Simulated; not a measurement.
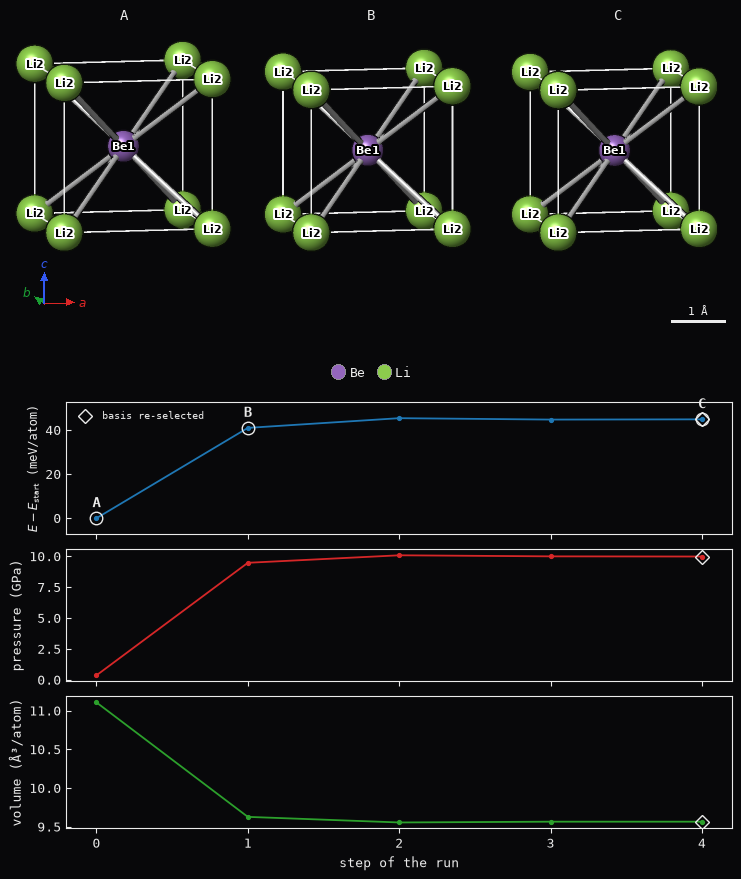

Frames of a relaxation of solid LiBe (set up in Pm-3m), marked on the history of the run. The picture is a ball-and-stick view of the cell of the calculation, seen slightly off an axis.

The run lets cell and atoms move.

The calculation used an electronic-structure code, Kohn-Sham DFT of a periodic cell, PBE, built-in PAW.

Input file:
```yaml
crystal:
  lattice:
    - [2.811153, 0.0, 0.0]
    - [0.0, 2.811153, 0.0]
    - [0.0, 0.0, 2.811153]
  atoms:
    - { symbol: Be, position: [0.5, 0.5, 0.5] }
    - { symbol: Li, position: [0.0, 0.0, 0.0] }
hamiltonian:
  xc: pbe
  pseudopotentials: { kind: paw }
kpoints:
  mp_grid: { grid: [9, 9, 9] }
scf:
  occupations: { method: fermi_dirac, width: 0.05 }
output:
  forces: true
  stress: true
  eigenvalues: true
relax:
  f_tol: 0.01
  max_steps: 40
  cell: { stress_tol: 0.05, p_target: 10.0 }
```

Launched with:
```bash
dft run input.yaml --threads 2 --pin off --max-ram 5632MiB --backend cpu --events-out ev --progress --plain --runs-dir out
```

Question: Describe the path.

Answer: No atom moves by more than 0.005 Å relative to the cell. Cell: a = b = c 2.811 → 2.675 Å (−4.9 %). Volume −13.9 %. Near-neighbour distances that change, for instance: Be1–Li2 2.435 → 2.316 Å. The space group stays Pm-3m (No. 221). Over 3 accepted moves (4 points after the start) the energy rises by 44.9 meV per atom. With the target pressure of 10 GPa, the enthalpy E + pV changes by −51.3 meV per atom. All forces vanish by symmetry, so only the cell relaxes. The pressure goes from 0.37 to 9.99 GPa. At 1 point the geometry stayed and the basis and grid were re-selected for the new cell (energy shift of 0.1 meV per atom at most each time). Energy changes below include the shifts from bases selected anew. From step 0 to 1: volume −13.3 %, energy +41.0 meV per atom. From step 1 to 4: volume −0.6 %, energy +3.9 meV per atom.

```
step  E − E(0), meV/atom  pressure, GPa  volume, Å³/atom                      note
   0                0.00           0.37           11.108                          
   1               41.02           9.48            9.629                          
   2               45.43          10.09            9.556                          
   3               44.79          10.00            9.566                          
   4               44.90           9.99            9.566  same geometry, new basis
```

The PBE cell relaxation behind this (2 atoms in its input) took 1.9 s of wall time on 2 threads of Arm Neoverse V1, with a peak memory of 0.26 GiB. The host was shared, and the program was a development build.
